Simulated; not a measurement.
**Band-structure calculation, with input and output: TiO2 (part 1 of 2)**

The run: band-structure calculation of TiO2 (Pbcn, 12 atoms in the cell). Method and program: DFT r2SCAN, scalar-relativistic, plane waves, PAW, spin-polarised.

The structure derives from an entry of the Crystallography Open Database. Figures and captions count atoms from 1; the log counts them from 0 in places.

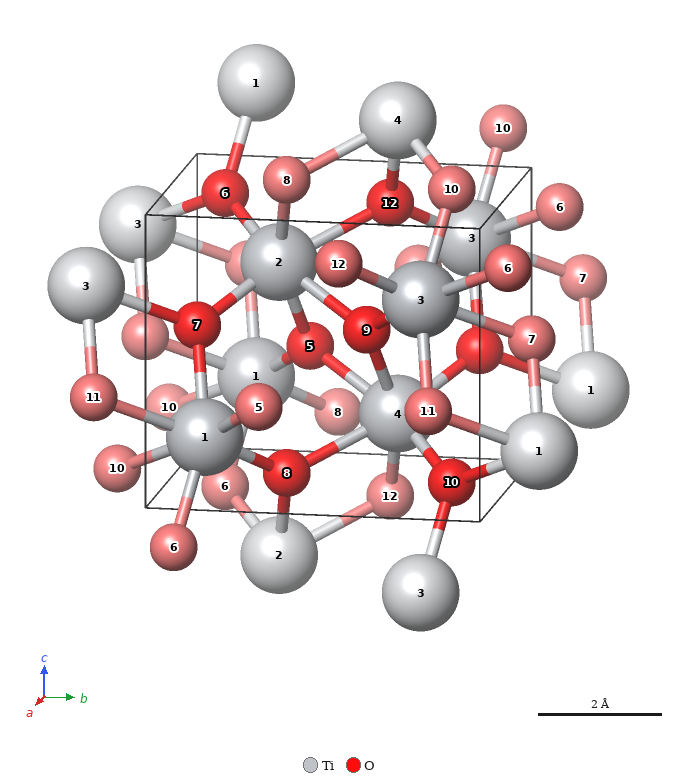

**Figure 1.** The input geometry (ball-and-stick view of the cell of the calculation, seen slightly off an axis; neighbours outside the cell are drawn fainter; atoms are numbered from 1 in the order of the input).

Results in brief

- outcome: converged
- space group (tolerance 0.01 Å): Pbcn (60)
- electrons treated: 96
- free energy: −14585.1849 eV
- Fermi energy: 9.811 eV
- gap on the k-point mesh: 2.99 eV
- gap on the band path: 2.99 eV
- net moment of the cell: 0.00 μB
- integrated absolute moment: 0.00 μB
- pressure: −5.33 GPa
- largest force (length of the vector): 0.033 eV/Å
- hardware: 2 threads of Intel Xeon @ 2.50GHz (Skylake/Cascade Lake), 189 GiB of memory available, shared host
- wall time: 7.5 min (CPU time 14 min)
- peak memory: 1.6 GiB

The electronic state found may not be the lowest one. The program warns: starting moments were lost or changed; no lower state was ruled out. The cell is under a tension of 5.3 GPa at this level, so it is not at its volume of zero pressure.

Input
```yaml
crystal:
  lattice:
    - [4.5785777549, 0.0, 0.0]
    - [0.0, 5.5732490131, 0.0]
    - [0.0, 0.0, 4.9240090749]
  atoms:
    - { symbol: Ti, position: [0.0, 0.1772768973, 0.25], spin: 1.0 }
    - { symbol: Ti, position: [0.5, 0.3227231027, 0.75], spin: 1.0 }
    - { symbol: Ti, position: [0.0, 0.8227231027, 0.75], spin: 1.0 }
    - { symbol: Ti, position: [0.5, 0.6772768973, 0.25], spin: 1.0 }
    - { symbol: O, position: [0.2711338476, 0.3805140688, 0.4190141064] }
    - { symbol: O, position: [0.2288661524, 0.1194859312, 0.9190141064] }
    - { symbol: O, position: [0.7711338476, 0.1194859312, 0.5809858936] }
    - { symbol: O, position: [0.7288661524, 0.3805140688, 0.0809858936] }
    - { symbol: O, position: [0.7288661524, 0.6194859312, 0.5809858936] }
    - { symbol: O, position: [0.7711338476, 0.8805140688, 0.0809858936] }
    - { symbol: O, position: [0.2288661524, 0.8805140688, 0.4190141064] }
    - { symbol: O, position: [0.2711338476, 0.6194859312, 0.9190141064] }
basis:
  ecutwfc: 500
kpoints:
  mp_grid: { grid: [6, 4, 6] }
  band_path:
    path:
      - [[0.0, 0.0, 0.0], [0.5, 0.0, 0.0], [0.5, 0.5, 0.0], [0.0, 0.5, 0.0], [0.0, 0.0, 0.0], [0.0, 0.0, 0.5], [0.5, 0.0, 0.5], [0.5, 0.5, 0.5], [0.0, 0.5, 0.5], [0.0, 0.0, 0.5]]
      - [[0.5, 0.0, 0.0], [0.5, 0.0, 0.5]]
      - [[0.0, 0.5, 0.0], [0.0, 0.5, 0.5]]
      - [[0.5, 0.5, 0.0], [0.5, 0.5, 0.5]]
    npoints: 10
hamiltonian:
  xc: r2scan
scf:
  occupations: { method: gaussian, width: 0.02 }
  n_extra_bands: 30
output:
  forces: true
  stress: true
  eigenvalues: true
  populations: true
  dos: { projected: true, de: 0.02, nscf_kmesh: { grid: [9, 6, 9] } }
  bader: false
  write_density: true
  write_potential: true
  elf: true
  volumetric_format: npy
magnetization:
  spin_polarized: true
```

Launched with:
```bash
dft run input.yaml --threads 2 --pin off --max-ram 5120MiB --backend cpu --events-out ev --progress --plain --runs-dir out
```

Output
```
scf.n_extra_bands = 30 over 48 filled bands (N_el = 96.0): the run solves 78 bands
Engine: dft, x86_64-unknown-linux-gnu
Pseudopotentials: kind: paw
Pseudopotential: Ti, paw, valence charge 12, recommended cutoff 500 eV (meta_gga), Ti.paw
Pseudopotential: O, paw, valence charge 6, recommended cutoff 500 eV (meta_gga), O.paw
Functional definition: r2SCAN
  parameter k0 = 0.174
  parameter k1 = 0.065
  parameter a1 = 4.9479
  exchange = r2scan_x(k0 = k0, k1 = k1, a1 = a1)
  correlation = r2scan_c
Crystal: 12 atoms, lattice volume = 125.649 Å³
Basis set: ecut = 500 eV, 3181 PW (Γ), exchange–correlation on 144×180×144 points (64 copies of the dense FFT grid, shifted against one another)
Bands: 78, of which v1, the nominal top of the filled ones, is band 48 counted from 1 (47 counted from 0)
Symmetry: 8 space group operations
Space group: Pbcn (ITA 60), of the structure as read, at distance tolerance 5.0e-5 Å
Magnetic group: BNS 60.417 (UNI 515), of the structure as read, at distance tolerance 5.0e-5 Å
k-points: 48 of 144
Non-local potential: Ti, projectors of the file, l = 0: 3, l = 1: 2, l = 2: 3, l = 3: 1
Non-local potential: O, projectors of the file, l = 0: 2, l = 1: 2, l = 2: 1
PAW form: soft (Blöchl's): semilocal exchange-correlation on the pseudo side does not see the compensation charge
PAW frozen core: Ti, regenerated for the run's functional (the file was generated under x = pbe(κ = 0.804, μ = 0.2195149727645171), c = pbe(β = 0.06672455060314922))
PAW frozen core: O, regenerated for the run's functional (the file was generated under x = pbe(κ = 0.804, μ = 0.2195149727645171), c = pbe(β = 0.06672455060314922))
PAW one-centre angular grid: Ti, 590 points (default); XC on 160 Gauss nodes
PAW one-centre angular grid: O, 302 points (default); XC on 160 Gauss nodes
Initial density: superposition of atomic densities (chi_scale 0.1, normalization cell, long waves kept (reshape's long-wave potential 0.00 eV rms))
Starting moments: Σ|m| = 4 μB on 4 of 12 sites
Initial wavefunctions: pseudopotential atomic-orbital guess
Functional: x = r2scan, c = r2scan; τ floored in thin density (d = 2e-4 eV/Å³)
SCF iter   1: F=—  HF=-14585.022143 eV  |F-HF|=—  |Δ(HF+E_count)|=         —  Δρ=5.19e-2 (↑5.19e-2 ↓4.94e-2)  dr2=7.15e0  dr2_τ=4.03e-1  dr2_m=1.29e0  M=0.000 μB ∫|m|=1.708 μB  β_m=0.30  ethr=3.10e-3  ⟨swp⟩=5.4  Hψ=26532  notcnv=0  defer=775
Mixer restart at iter 1: flushing history
preconditioner: auto → Resta (q_TF=auto, 2.609 Å⁻¹)  ε∞=4.1  [insulator: Δε(μ)=2.735 eV  Ē_g=14.981 eV  σ=0.020 eV  W_gap=1.00  n_scr=34 (ndim 8)  ℏωp=26.5 eV  f_vac=0.000  D(μ)=0.00/eV (n_scr^D=0)  ε∞_Penn≈4.1]
spin=Collinear: Resta preconditioning applied to the charge; magnetization (m = ρ↑ − ρ↓) channel mixes plain (no charge-response kernel on spin).
SCF iter   2: F=—  HF=-14584.365231 eV  |F-HF|=—  |Δ(HF+E_count)|=   6.57e-1  Δρ=3.27e-2 (↑3.26e-2 ↓3.27e-2)  dr2=1.98e0  dr2_τ=4.32e-2  dr2_m=6.59e-1  M=0.000 μB ∫|m|=1.632 μB  β_m=0.30  ethr=3.10e-3  ⟨swp⟩=3.0  Hψ=12259  notcnv=0  defer=2339  κ⁻¹=1.0e0(r=1)
SCF iter   3: F=—  HF=-14584.648058 eV  |F-HF|=—  |Δ(HF+E_count)|=   2.83e-1  Δρ=2.15e-2 (↑1.82e-2 ↓2.15e-2)  dr2=5.62e-1  dr2_τ=1.58e-2  dr2_m=2.20e-1  M=0.000 μB ∫|m|=1.295 μB  β_m=0.30  ethr=2.06e-3  ⟨swp⟩=2.6  Hψ=9638  notcnv=0  defer=2339  κ⁻¹=7.3e-2(r=2)
SCF iter   4: F=—  HF=-14584.987100 eV  |F-HF|=—  |Δ(HF+E_count)|=   3.39e-1  Δρ=1.29e-2 (↑9.36e-3 ↓1.29e-2)  dr2=1.99e-1  dr2_τ=4.94e-3  dr2_m=7.06e-2  M=0.000 μB ∫|m|=0.930 μB  β_m=0.30  ethr=5.85e-4  ⟨swp⟩=2.0  Hψ=8029  notcnv=0  defer=2339  κ⁻¹=1.9e-2(r=3)
SCF iter   5: F=—  HF=-14585.163768 eV  |F-HF|=—  |Δ(HF+E_count)|=         —  Δρ=5.49e-3 (↑5.49e-3 ↓4.75e-3)  dr2=1.11e-2  dr2_τ=7.65e-4  dr2_m=2.66e-2  M=0.000 μB ∫|m|=0.376 μB  β_m=0.30  ethr=2.08e-4  ⟨swp⟩=2.6  Hψ=11443  notcnv=0  defer=2339
Mixer restart at iter 5: flushing history
SCF iter   6: F=—  HF=-14585.170230 eV  |F-HF|=—  |Δ(HF+E_count)|=   6.46e-3  Δρ=4.45e-3 (↑4.45e-3 ↓3.84e-3)  dr2=6.56e-3  dr2_τ=4.46e-4  dr2_m=1.78e-2  M=0.000 μB ∫|m|=0.310 μB  β_m=0.30  ethr=1.16e-5  ⟨swp⟩=2.0  Hψ=8351  notcnv=0  defer=2334  κ⁻¹=1.0e0(r=1)
SCF iter   7: F=—  HF=-14585.184990 eV  |F-HF|=—  |Δ(HF+E_count)|=   1.48e-2  Δρ=9.45e-4 (↑7.65e-4 ↓9.45e-4)  dr2=4.50e-4  dr2_τ=2.87e-5  dr2_m=6.04e-4  M=0.000 μB ∫|m|=0.058 μB  β_m=0.30  ethr=6.83e-6  ⟨swp⟩=2.5  Hψ=12663  notcnv=0  defer=2334  κ⁻¹=1.3e-3(r=2)
SCF iter   8: F=—  HF=-14585.184847 eV  |F-HF|=—  |Δ(HF+E_count)|=   1.43e-4  Δρ=4.93e-4 (↑3.47e-4 ↓4.93e-4)  dr2=1.10e-4  dr2_τ=8.45e-6  dr2_m=1.43e-4  M=0.000 μB ∫|m|=0.030 μB  β_m=0.30  ethr=4.68e-7  ⟨swp⟩=2.0  Hψ=10212  notcnv=0  defer=2334  κ⁻¹=5.9e-4(r=3)
SCF iter   9: F=—  HF=-14585.184877 eV  |F-HF|=—  |Δ(HF+E_count)|=   3.03e-5  Δρ=9.97e-5 (↑9.97e-5 ↓9.52e-5)  dr2=1.32e-5  dr2_τ=6.58e-7  dr2_m=5.94e-6  M=0.000 μB ∫|m|=0.006 μB  β_m=0.30  ethr=1.15e-7  ⟨swp⟩=2.0  Hψ=11328  notcnv=0  defer=2334  κ⁻¹=1.9e-4(r=4)
SCF iter  10: F=—  HF=-14585.184902 eV  |F-HF|=—  |Δ(HF+E_count)|=   2.41e-5  Δρ=7.15e-5 (↑7.15e-5 ↓6.35e-5)  dr2=6.71e-6  dr2_τ=3.03e-7  dr2_m=2.86e-6  M=0.000 μB ∫|m|=0.004 μB  β_m=0.30  ethr=1.37e-8  ⟨swp⟩=1.7  Hψ=8660  notcnv=0  defer=2334  κ⁻¹=6.1e-5(r=5)
SCF iter  11: F=—  HF=-14585.184918 eV  |F-HF|=—  |Δ(HF+E_count)|=   1.65e-5  Δρ=1.48e-5 (↑1.48e-5 ↓1.22e-5)  dr2=2.57e-7  dr2_τ=1.37e-8  dr2_m=6.15e-8  M=0.000 μB ∫|m|=0.000 μB  β_m=0.30  ethr=6.99e-9  ⟨swp⟩=2.0  Hψ=11703  notcnv=0  defer=2334  κ⁻¹=6.5e-7(r=6)
SCF iter  12: F=—  HF=-14585.184919 eV  |F-HF|=—  |Δ(HF+E_count)|=   4.95e-7  Δρ=7.42e-6 (↑7.42e-6 ↓4.30e-6)  dr2=7.37e-8  dr2_τ=3.76e-9  dr2_m=1.11e-8  M=0.000 μB ∫|m|=0.000 μB  β_m=0.30  ethr=2.67e-10  ⟨swp⟩=2.1  Hψ=9629  notcnv=0  defer=2334  κ⁻¹=1.6e-7(r=7)
SCF iter  13: F=—  HF=-14585.184919 eV  |F-HF|=—  |Δ(HF+E_count)|=   9.94e-8  Δρ=2.56e-6 (↑2.56e-6 ↓2.26e-6)  dr2=1.60e-8  dr2_τ=4.24e-10  dr2_m=1.67e-9  M=0.000 μB ∫|m|=0.000 μB  β_m=0.30  ethr=7.68e-11  ⟨swp⟩=2.0  Hψ=9687  notcnv=0  defer=2334  κ⁻¹=7.0e-8(r=8)
SCF iter  14: F=—  HF=-14585.184919 eV  |F-HF|=—  |Δ(HF+E_count)|=   1.41e-8  Δρ=1.31e-6 (↑1.31e-6 ↓8.67e-7)  dr2=3.08e-9  dr2_τ=9.70e-11  dr2_m=5.55e-10  M=0.000 μB ∫|m|=0.000 μB  β_m=0.30  ethr=1.67e-11  ⟨swp⟩=2.0  Hψ=11767  notcnv=0  defer=2334  κ⁻¹=4.6e-8(r=8)
SCF iter  15: F=—  HF=-14585.184919 eV  |F-HF|=—  |Δ(HF+E_count)|=   6.68e-9  Δρ=6.54e-7 (↑6.54e-7 ↓3.71e-7)  dr2=9.01e-10  dr2_τ=1.98e-11  dr2_m=1.39e-10  M=0.000 μB ∫|m|=0.000 μB  β_m=0.30  ethr=3.20e-12  ⟨swp⟩=11.1  Hψ=47856  notcnv=0  κ⁻¹=4.7e-7(r=8)
SCF iter  16: F=-14585.184919 eV  HF=-14585.184919 eV  |F-HF|=6.91e-11  |Δ(HF+E_count)|=  1.58e-10  Δρ=3.43e-7 (↑2.11e-7 ↓3.43e-7)  dr2=2.55e-10  dr2_τ=6.61e-12  dr2_m=1.45e-11  M=0.000 μB ∫|m|=0.000 μB  ethr=1.00e-12  ⟨swp⟩=5.9  Hψ=24938  notcnv=0
SCF 1 converged in 16 iterations: F = -14585.184919 eV  dr2 = 2.55e-10
  greatest PAW one-centre occupation: 0.999 electrons in one spin orbital (limit 2), on the Ti atom at site 3 (counted from 0), in its partial waves of l = 0
```

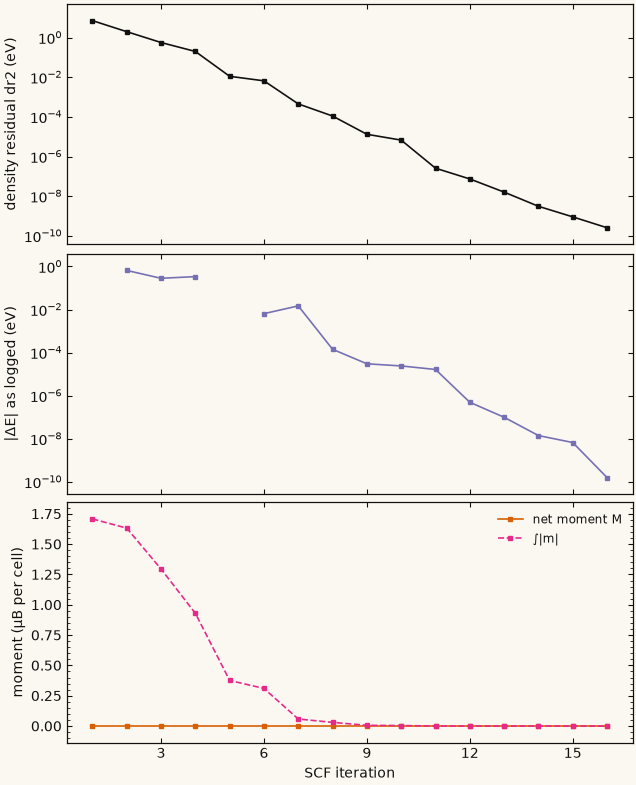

**Figure 2.** Convergence of the self-consistent field: density residual dr2, size of the energy change and magnetic moment against the SCF iteration. The residual falls at every step. The net moment stays at 0.0 μB per cell, and ∫|m| falls to zero.

```
WARN: the starting moments were not kept: the SCF closed with an absolute magnetisation of 6.0e-6 μB, where they sum to 4 μB in size (4 sites). That is at most 0.1 of that sum. Measured as dr2_m measures the in/out step, that magnetisation stands 1.9e-12 eV from none, at or under the dr2_threshold of 1.0e-7 eV: it is no larger than a step whose dr2_m would equal this threshold. The system may hold no moment; this SCF shows only that its start led to no more than that. To try another start: raise the starting moments (crystal.atoms[].spin, magnetization.per_species, magnetization.initial_magnetization, or on a non-collinear deck that types none of these the spinor_matrix: blocks that start its atoms; where the total moment is fixed, keep their sum and leave initial_magnetization as it is; typed ones take the place of any that the run laid by itself, positive ones on a crystal's lanthanoids without a Hubbard term where scf.initial_density.shell_occupations: [] is typed) or, if the notice of its spin-set hold's release reads "site moments contracting" or "site moments show no strong build", lengthen the hold (scf.mixing.spin_hold: { on: { confirm: 4 } }). Each may lead to a state that holds a moment. A second SCF, from the converged charge density, with the starting moments and any scf.initial_density.shell_occupations laid on it anew, would have followed, and was not run: the deck does not ask for one (magnetization.retry_lost_moments is false, the default). To let it run, set magnetization.retry_lost_moments: true and run the deck again, where that key's refused combinations let it; where memory then withholds it, that run's warning says so.
this state was not tested for a lower state beside it, because the mixer in use, unlike msr1, does not test its closes by its own steps (another_mixer; see scf.mixing.algorithm and scf.lower_state_search)
NSCF: frozen V_eff on 124 k-points
NSCF: frozen V_eff on 100 k-points
SCF converged after 16 iterations
Magnetization: 0.0000 μB (48.0000 up, 48.0000 down)
Absolute magnetization: 0.0000 μB (∫|ρ↑−ρ↓|, with the PAW one-centre terms)
Spin contamination: 0.0000 ħ² per cell (⟨S²⟩ above its minimum at these occupations)
Per-site moments (μB) at R_I (Å): [(5.336168966248941e-7, 0.7735539635508313), (5.336168966117051e-7, 0.7735539635508313), (5.336168966757399e-7, 0.7735539635508313), (5.336168966553624e-7, 0.7735539635508315), (-1.8609537854601498e-7, 0.7735539635508313), (-1.860953784427634e-7, 0.7735539635508313), (-1.860953785255194e-7, 0.7735539635508314), (-1.8609537854388896e-7, 0.7735539635508314), (-1.8609537843359283e-7, 0.7735539635508315), (-1.8609537836761817e-7, 0.7735539635508315), (-1.8609537839498422e-7, 0.7735539635508315), (-1.8609537847150062e-7, 0.7735539635508313)]
Free energy (F): -14585.184919 eV
Harris-Foulkes:  -14585.184919 eV  (|F-HF|=6.91e-11)
Internal energy: -14585.184919 eV  (E = F + TS)
E sigma→0 (E₀):  -14585.184919 eV
Fermi energy:    9.811421 eV
```
